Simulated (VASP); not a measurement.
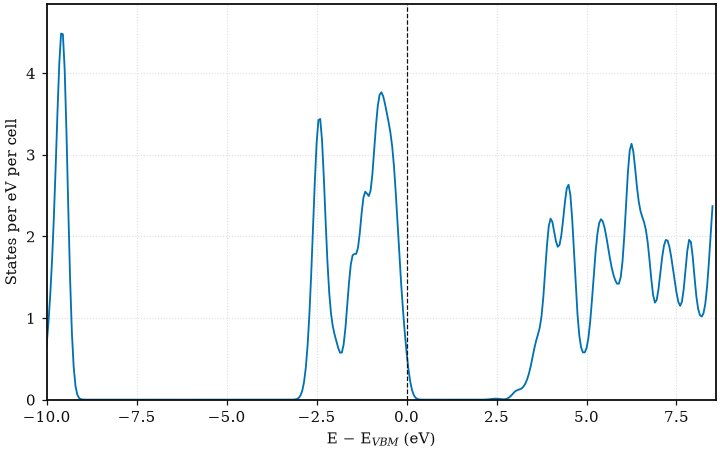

Write a caption that states what the plot shows.

Density of states of MgTe, space group F-43m, 2 atoms in the cell, hydrostatic strain +4.6%. VASP 6.6.1; DFT, r2SCAN, plane waves, PAW, 8×8×8 k mesh, 520 eV cutoff, Gaussian smearing of 0.01 eV. Energies are counted from the top of the valence band. The curve is built from the levels of the k mesh with Gaussians 0.3 eV wide, which also blur the band edges.

There is a gap; over the k points computed it is 2.47 eV (direct among those points). The upper group of valence states starts about 2.8 eV under the valence-band top, with a gap beneath it; it holds about 6 electrons a cell.

Spin-orbit coupling is left out, which matters for Te.

The r2SCAN single point behind this (2 atoms in its input) needed 76 s of wall time on one MPI rank of Intel Xeon Platinum 8488C. Command: `mpirun -np 1 vasp_std`. The host was shared with other jobs, which can slow a run.
